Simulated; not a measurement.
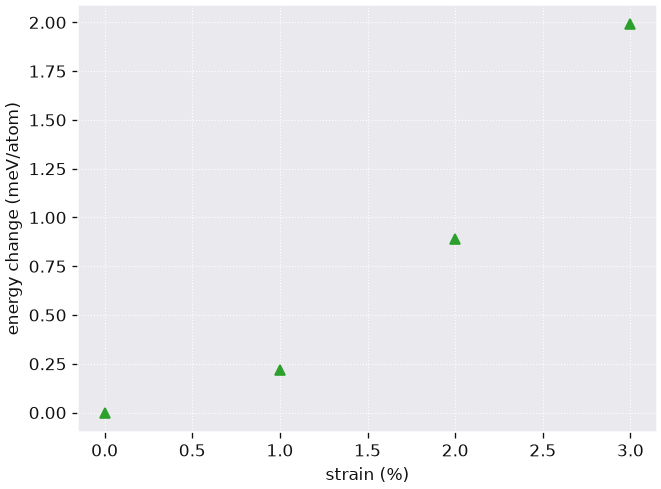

The picture above shows the energy change against strain.

Calculation: energy, stress and cell of a relaxed crystal along a series of strains, atoms and what the cell freedom names relaxed within the symmetry; stress is positive in compression; plane waves with PAW datasets, Γ-centred k mesh; energies extrapolated to zero smearing. Level: PBE, no spin polarisation.

For which of these solids was it computed?
A. CdTe, P6_3mc (No. 186), 36.3 Å³/atom, strain kind biaxial ab
B. Ru, P6_3/mmc (No. 194), 13.8 Å³/atom, strain kind biaxial ab
C. GaSb, P6_3mc (No. 186), 30.0 Å³/atom, strain kind shear ca

C, GaSb: energy change from 0.00 meV/atom to 1.99 meV/atom. The others give: Ru, energy change from 0.00 meV/atom to 58.08 meV/atom; CdTe, energy change from 0.00 meV/atom to 57.13 meV/atom.

For CdTe, limits of the calculation: a crossing between the sampled k points may be missed; coarse k mesh.

For GaSb, limits of the calculation: a crossing between the sampled k points may be missed; bands touch, and spin-orbit coupling could open a gap.

For Ru, limits of the calculation: given cell holds a small stress on this mesh.

Wall-clock times: PBE single point (3 runs, 2 to 4 atoms), 8 to 40 s each; PBE cell relaxation (12 runs, 2 to 4 atoms), 39 to 62 s each; PBE relaxation (3 runs, 4 atoms), 6.6 to 7.8 min each. They ran on one thread of Arm Neoverse V1 or Arm Neoverse V2. Each time covers all that its run computed. The hosts were shared, so the times are rough. The program was a development build.
